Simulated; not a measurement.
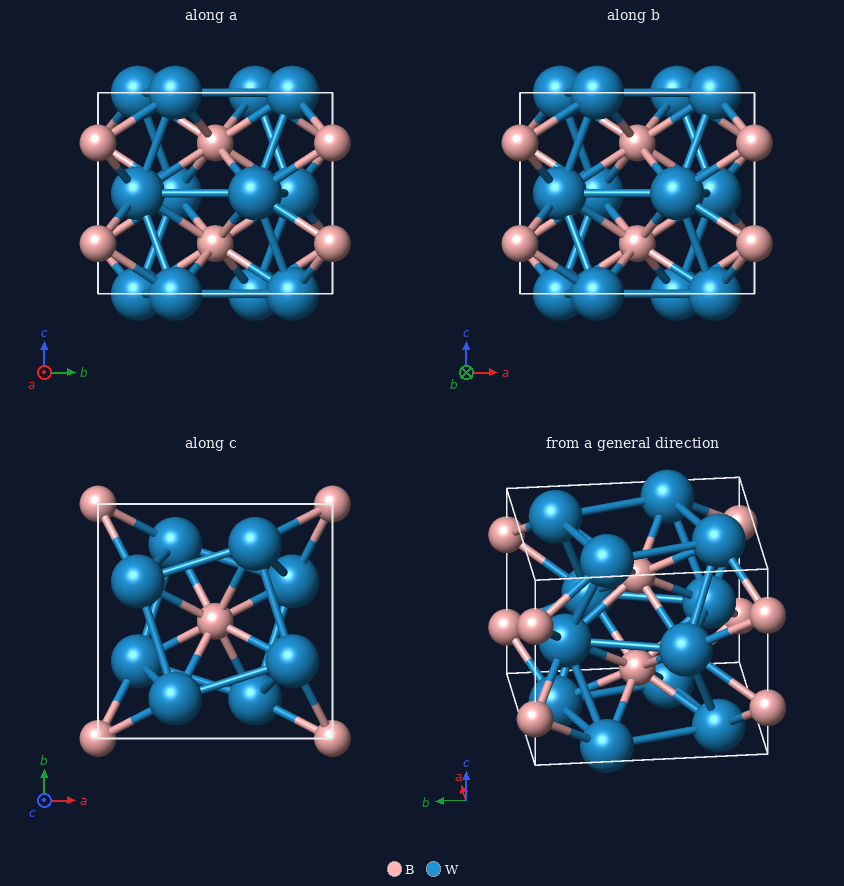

An orthographic ball-and-stick view of the structure, along the a axis, along the b axis, along the c axis and from a general direction. The parallelepiped is the conventional unit cell.

Pairs joined by sticks: B–W up to 3.01 Å, W–W up to 2.95 Å (cut-off distances).

Q: Find the formula by counting the atoms in the cell.

A: BW2. The cell holds 4 B, 8 W, counting shared atoms by their share.

Q: What are the crystal system and the lattice centring?

A: Body-centred tetragonal.

Q: Identify the space group.

A: I4/mcm (No. 140), with B on 4a and W on 8h.

It goes back to a structure based on an entry of the Crystallography Open Database. A relaxation with DFT PBE, scalar-relativistic, plane waves, PAW gave the geometry drawn.

The PBE cell relaxation behind this (6 atoms in its input) took 30 s of wall time on 4 threads of Arm Neoverse V1, with a peak memory of 0.55 GiB. The host was shared with other jobs. The program was a development build.
